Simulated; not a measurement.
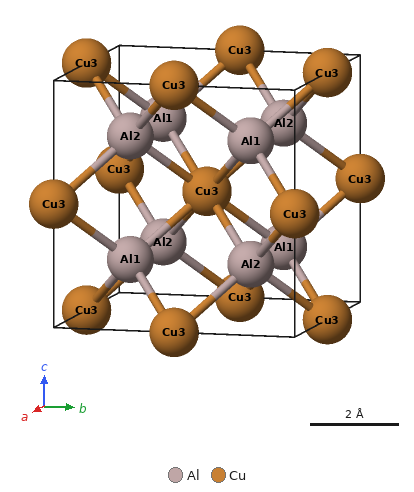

**Figure 1.** The structure as given in the input (ball-and-stick view of the cell 4 times as large as that of the calculation, set on its symmetry axes, seen slightly off an axis; atoms are numbered from 1 in the order of the input). Near neighbours in the crystal (not all of them lie inside the picture): Al has 4 Cu at 2.46 Å; Cu has 8 Al at 2.46 Å.

# Mending a single-point calculation on Al$_{2}$Cu

System: Al$_{2}$Cu (3 atoms in the cell).
Method of run 1: DFT, PBEsol, plane waves, PAW, no spin polarisation.

The structure derives from a Materials Project entry. Some settings of this run were made unusual or wrong on purpose. Text and figures count atoms from 1; the logs count them from 0 in places.

### Input file, run 1
```yaml
crystal:
  lattice:
    - [-2.0114811924, 2.0114811924, 2.844667675]
    - [2.0114811924, -2.0114811924, 2.844667675]
    - [2.0114811924, 2.0114811924, -2.844667675]
  atoms:
    - { symbol: Al, position: [0.75, 0.25, 0.5] }
    - { symbol: Al, position: [0.25, 0.75, 0.5] }
    - { symbol: Cu, position: [0.5, 0.5, 0.0] }
basis:
  ecutwfc: 420
kpoints:
  mp_grid: { grid: [14, 14, 14] }
hamiltonian:
  xc: pbesol
scf:
  occupations: { method: fermi_dirac, width: 5.0 }
  max_iter: 50
output:
  forces: true
  eigenvalues: true
  stress: true
```

Command:
```bash
dft run input.yaml --threads 1 --pin off --max-ram 3072MiB --backend cpu --events-out ev --progress --plain --runs-dir out
```

Hardware: 1 thread of Intel Xeon @ 2.90GHz (Ice Lake), 32 GiB of memory available, shared host.

### Output, shortened to warnings, some set-up lines, iterations and results (run 1)
```
Warning: crystal.lattice, of which some number shows no typed digit to judge by, misses the space group found at crystal.symmetry.tolerance 1.0e-5 by more than rounding, which is why this is a warning: the operation that it misses by the most changes a squared length by the fraction 2.60e-6, and from 1e-6 on that is taken for a strain and not for rounding. The run uses the lattice that is a …
Basis set: ecut = 420 eV, 893 PW (Γ), exchange–correlation on 54×54×54 points (8 copies of the dense FFT grid, shifted against one another)
Symmetry: 48 space group operations
k-points: 104 of 2744
Initial density: superposition of atomic densities (neutral atoms: chi_scale 0, normalization atom), corrected by the library's trained network
[...]
SCF iter   1: F=—  HF=-7695.671755 eV  |F-HF|=—  |Δ(HF+E_count)|=         —  Δρ=3.36e-1  dr2=4.57e1  ethr=1.77e-3  ⟨swp⟩=6.1  Hψ=44678  notcnv=0
SCF iter   2: F=—  HF=-7691.159137 eV  |F-HF|=—  |Δ(HF+E_count)|=    4.51e0  Δρ=1.50e-1  dr2=1.16e1  ethr=1.77e-3  ⟨swp⟩=2.0  Hψ=12662  notcnv=0
SCF iter   3: F=—  HF=-7689.240825 eV  |F-HF|=—  |Δ(HF+E_count)|=    1.92e0  Δρ=4.68e-2  dr2=1.36e0  ethr=1.77e-3  ⟨swp⟩=1.0  Hψ=11545  notcnv=0
SCF iter   4: F=—  HF=-7689.021756 eV  |F-HF|=—  |Δ(HF+E_count)|=   2.19e-1  Δρ=7.47e-3  dr2=5.63e-2  ethr=1.77e-3  ⟨swp⟩=1.2  Hψ=11647  notcnv=0
SCF iter   5: F=—  HF=-7689.014694 eV  |F-HF|=—  |Δ(HF+E_count)|=   7.06e-3  Δρ=1.72e-3  dr2=1.59e-3  ethr=2.25e-4  ⟨swp⟩=1.9  Hψ=12002  notcnv=0
SCF iter   6: F=—  HF=-7689.014468 eV  |F-HF|=—  |Δ(HF+E_count)|=   2.25e-4  Δρ=4.78e-4  dr2=1.68e-4  ethr=6.37e-6  ⟨swp⟩=2.1  Hψ=11755  notcnv=0
SCF iter   7: F=—  HF=-7689.014422 eV  |F-HF|=—  |Δ(HF+E_count)|=   4.62e-5  Δρ=1.01e-4  dr2=8.36e-6  ethr=6.72e-7  ⟨swp⟩=2.0  Hψ=11465  notcnv=0
SCF iter   8: F=—  HF=-7689.014427 eV  |F-HF|=—  |Δ(HF+E_count)|=   4.50e-6  Δρ=2.13e-5  dr2=2.21e-7  ethr=3.34e-8  ⟨swp⟩=2.5  Hψ=12542  notcnv=0
SCF iter   9: F=-7689.014426 eV  HF=-7689.014426 eV  |F-HF|=8.83e-10  |Δ(HF+E_count)|=   7.53e-7  Δρ=2.57e-6  dr2=2.46e-9  ethr=4.00e-10  ⟨swp⟩=9.3  Hψ=45747  notcnv=0
SCF 1 converged in 9 iterations: F = -7689.014426 eV  dr2 = 2.46e-9
SCF converged after 9 iterations
Free energy (F): -7689.014426 eV
Harris-Foulkes:  -7689.014426 eV  (|F-HF|=8.83e-10)
Internal energy: -7593.301378 eV  (E = F + TS)
E sigma→0 (E₀):  -7641.157902 eV
Entropy (-TS):   -95.713048 eV (-31904.349 meV/atom)
Fermi energy:    8.543330 eV
--- Per-component energies (eV) ---
  E_band       = -543.299063
  E_kinetic    = 375.257226
  E_local      = -5705.896956  (includes V_loc(G=0)·N_el)
  E_nonlocal   = 371.268833
  E_hartree    = 2486.990927
  E_xc         = -170.629927
  E_vxc        = -177.244332  (∫ρ·V_xc dr)
  E_paw        = -2495.323691  (= ΣΔE_a)
  E_vpaw       = -380.662266  (= ΣTr[D̂ρ^β])
  E_aug_tail   = 0.000230  (compensation charges beyond the density's cutoff)
  E_ewald      = -2455.212502
  E_core_change = 0.244480  (= ΣΔE_core)
  E_smearing   = -95.713048  (= −TS)
  E_closure    = 0.000000  (closes the sum)
  Σ components = -7689.014426   (vs F -7689.014426, Δ=0.00e0)
--- Forces (eV/Å), atoms counted from 1 ---
  atom   1  Al    -0.00000000    -0.00000000    -0.00000000
  atom   2  Al     0.00000000    -0.00000000    -0.00000000
  atom   3  Cu     0.00000000     0.00000000    -0.00000000
  max |Σ_I F_I| component: 1.37e-18 eV/Å
--- Stress (GPa, compression-positive) ---
      101.115270      -0.000000       0.000000
       -0.000000     101.115270       0.000000
        0.000000       0.000000     101.115270
  P = ⅓ Tr σ = 101.1153 GPa (1011.153 kbar)
```

Diagnose this run and give a change of the input that cures it.

Answer. The input was spoiled on purpose: a smearing of electronvolts (`scf.occupations`). So wide a smearing fills empty bands and washes out gaps and moments. The run converged all the same; its numbers are those of the faulty input and shouldn't be used. Results are sensitive to the k-point mesh. The program warns: the structure was made exactly symmetric.

A run of the same system that converges differs from this input as follows (lines with − go, lines with + come):
```diff
-  occupations: { method: fermi_dirac, width: 5.0 }
-  max_iter: 50
+  occupations: { method: fermi_dirac, width: 0.15 }
```

### Output, shortened to warnings, some set-up lines, iterations and results (run 2)
```
Warning: crystal.lattice, of which some number shows no typed digit to judge by, misses the space group found at crystal.symmetry.tolerance 1.0e-5 by more than rounding, which is why this is a warning: the operation that it misses by the most changes a squared length by the fraction 2.60e-6, and from 1e-6 on that is taken for a strain and not for rounding. The run uses the lattice that is a …
Basis set: ecut = 420 eV, 893 PW (Γ), exchange–correlation on 54×54×54 points (8 copies of the dense FFT grid, shifted against one another)
Symmetry: 48 space group operations
k-points: 104 of 2744
Initial density: superposition of atomic densities (neutral atoms: chi_scale 0, normalization atom), corrected by the library's trained network
[...]
SCF iter   1: F=—  HF=-7638.444010 eV  |F-HF|=—  |Δ(HF+E_count)|=         —  Δρ=9.01e-3  dr2=2.03e-2  ethr=1.77e-3  ⟨swp⟩=5.1  Hψ=8769  notcnv=0
SCF iter   2: F=—  HF=-7638.440291 eV  |F-HF|=—  |Δ(HF+E_count)|=   3.72e-3  Δρ=1.21e-3  dr2=6.95e-4  ethr=8.12e-5  ⟨swp⟩=2.1  Hψ=3286  notcnv=0
SCF iter   3: F=—  HF=-7638.440181 eV  |F-HF|=—  |Δ(HF+E_count)|=   1.10e-4  Δρ=1.08e-3  dr2=4.83e-4  ethr=2.78e-6  ⟨swp⟩=2.0  Hψ=2365  notcnv=0
SCF iter   4: F=—  HF=-7638.440219 eV  |F-HF|=—  |Δ(HF+E_count)|=   3.85e-5  Δρ=3.56e-4  dr2=8.19e-5  ethr=1.93e-6  ⟨swp⟩=1.0  Hψ=1768  notcnv=0
SCF iter   5: F=—  HF=-7638.440234 eV  |F-HF|=—  |Δ(HF+E_count)|=   1.42e-5  Δρ=7.19e-5  dr2=3.59e-6  ethr=3.27e-7  ⟨swp⟩=1.0  Hψ=1786  notcnv=0
SCF iter   6: F=—  HF=-7638.440233 eV  |F-HF|=—  |Δ(HF+E_count)|=   2.49e-7  Δρ=3.07e-5  dr2=5.70e-7  ethr=1.44e-8  ⟨swp⟩=2.2  Hψ=2639  notcnv=0
SCF iter   7: F=-7638.440233 eV  HF=-7638.440233 eV  |F-HF|=2.76e-8  |Δ(HF+E_count)|=   1.48e-7  Δρ=5.01e-6  dr2=1.45e-8  ethr=4.00e-10  ⟨swp⟩=4.1  Hψ=5810  notcnv=0
SCF 1 converged in 7 iterations: F = -7638.440233 eV  dr2 = 1.45e-8
SCF converged after 7 iterations
Free energy (F): -7638.440233 eV
Harris-Foulkes:  -7638.440233 eV  (|F-HF|=2.76e-8)
Internal energy: -7638.378639 eV  (E = F + TS)
E sigma→0 (E₀):  -7638.409436 eV
Entropy (-TS):   -0.061594 eV (-20.531 meV/atom)
Fermi energy:    9.613958 eV
--- Per-component energies (eV) ---
  E_band       = -486.497090
  E_kinetic    = 347.809450
  E_local      = -5854.684004  (includes V_loc(G=0)·N_el)
  E_nonlocal   = 403.554963
  E_hartree    = 2618.417781
  E_xc         = -169.797215
  E_vxc        = -176.344832  (∫ρ·V_xc dr)
  E_paw        = -2528.711830  (= ΣΔE_a)
  E_vpaw       = -443.678254  (= ΣTr[D̂ρ^β])
  E_aug_tail   = 0.000238  (compensation charges beyond the density's cutoff)
  E_ewald      = -2455.212502
  E_core_change = 0.244480  (= ΣΔE_core)
  E_smearing   = -0.061594  (= −TS)
  E_closure    = 0.000000  (closes the sum)
  Σ components = -7638.440233   (vs F -7638.440233, Δ=0.00e0)
--- Forces (eV/Å), atoms counted from 1 ---
  atom   1  Al    -0.00000000    -0.00000000    -0.00000000
  atom   2  Al     0.00000000     0.00000000    -0.00000000
  atom   3  Cu     0.00000000    -0.00000000    -0.00000000
  max |Σ_I F_I| component: 2.31e-17 eV/Å
--- Stress (GPa, compression-positive) ---
        2.201440       0.000000      -0.000000
       -0.000000       2.201440       0.000000
       -0.000000       0.000000       2.201440
  P = ⅓ Tr σ = 2.2014 GPa (22.014 kbar)
```

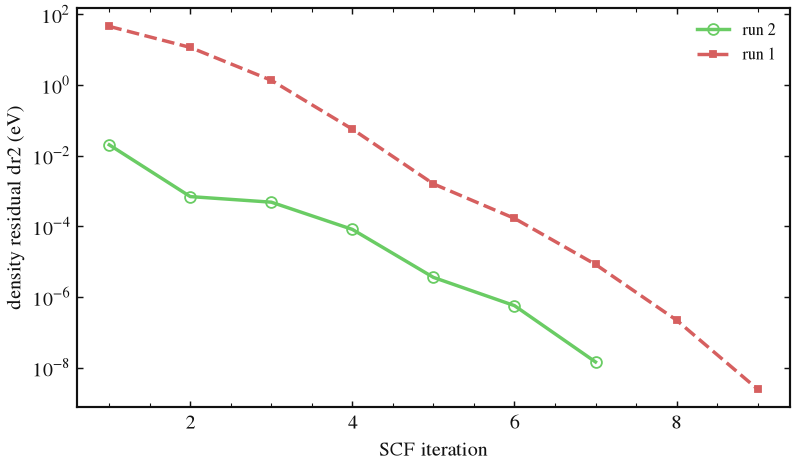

**Figure 2.** Convergence of the two runs: density residual dr2 against the SCF iteration. Run 2 takes 7 iterations in all, and run 1 takes 9.

### The two runs side by side

```csv
quantity,run 1,run 2
outcome,converged,converged
free energy per atom (eV),−2563.0048,−2546.1467
"energy per atom, smearing taken to zero (eV)",−2547.0526,−2546.1365
gap on the mesh (eV),0.00,0.00
pressure (GPa),101.12,2.20
largest force (eV/Å),0.000,0.000
SCF iterations,9,7
irreducible k-points,104,104
plane waves at Γ,893,893
wall time (shared host),21 s,5 s
```

The energy of run 2 (smearing taken to zero) is 916.2 meV per atom higher, which comes mainly from the change of smearing; a solver setting shouldn't move a converged energy. The pressure goes from 101.12 to 2.20 GPa. The free energy holds the term −TS of the smearing, so it falls as the width grows. The SCF takes 7 iterations against 9. On the same kind of shared host run 2 took about 0.24 times as long.

Notes on run 2: Results are sensitive to the k-point mesh. The program warns: the structure was made exactly symmetric.
